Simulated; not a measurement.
Consider SnO₂.

```xyz
12
Lattice="4.7428 0.0000 0.0000 0.0000 5.7514 0.0000 0.0000 0.0000 5.2485" Properties=species:S:1:pos:R:3 pbc="T T T"
Sn    2.3714    3.8327    3.9364
Sn    0.0000    4.7943    1.3121
Sn    2.3714    1.9187    1.3121
Sn    0.0000    0.9570    3.9364
O     3.4665    3.4829    0.4080
O     1.0951    5.1442    4.8405
O     3.6477    5.1442    3.0322
O     1.2763    3.4829    2.2163
O     3.4665    2.2685    3.0322
O     1.0951    0.6072    2.2163
O     3.6477    0.6072    0.4080
O     1.2763    2.2685    4.8405
```

Space group Pbcn; a cell that goes back to a database of computed crystals (as listed there, or changed since), not necessarily the ambient phase; started from the database structure prototype, which need not be the ambient phase.

Level of theory: DFT, PBEsol, plane waves, PAW.

**Predict the valence pseudo-density and electron localisation function between the atoms.**

Sn–O (2.07 Å): ρ is about 0.66 e/Å³ halfway; the ELF peaks at about 0.80 in the valence shell of O, 0.6 Å from its nucleus, and is about 0.25 at the midpoint: no localised pair shows between them.

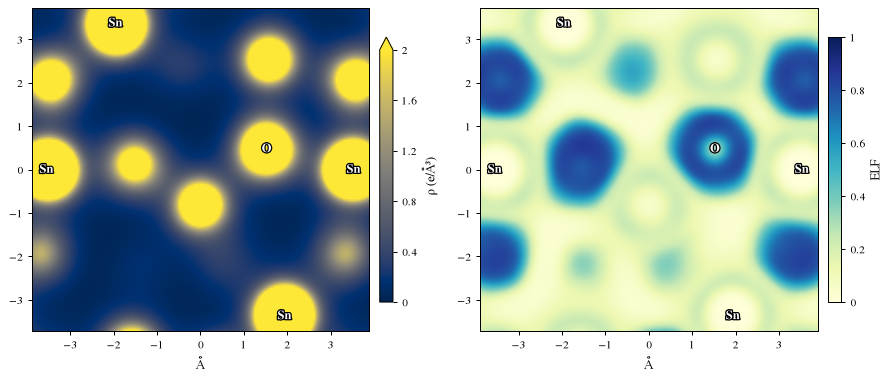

Computed valence pseudo-density and electron localisation function on the (111) plane of the conventional cell, in this order. Atoms just off the plane (Sn, 0.5 Å away and O, 0.4 Å away) can leave unmarked features too.

The density is the valence pseudo-density of a PAW calculation; it isn't the true density close to the nuclei.

Time and hardware: the PBEsol relaxation behind this (12 atoms in its input) took 14 s of wall time on one NVIDIA H100 GPU, with 2 threads of AMD EPYC 7R13 (Zen 3). The host was shared, and the program was a development build.
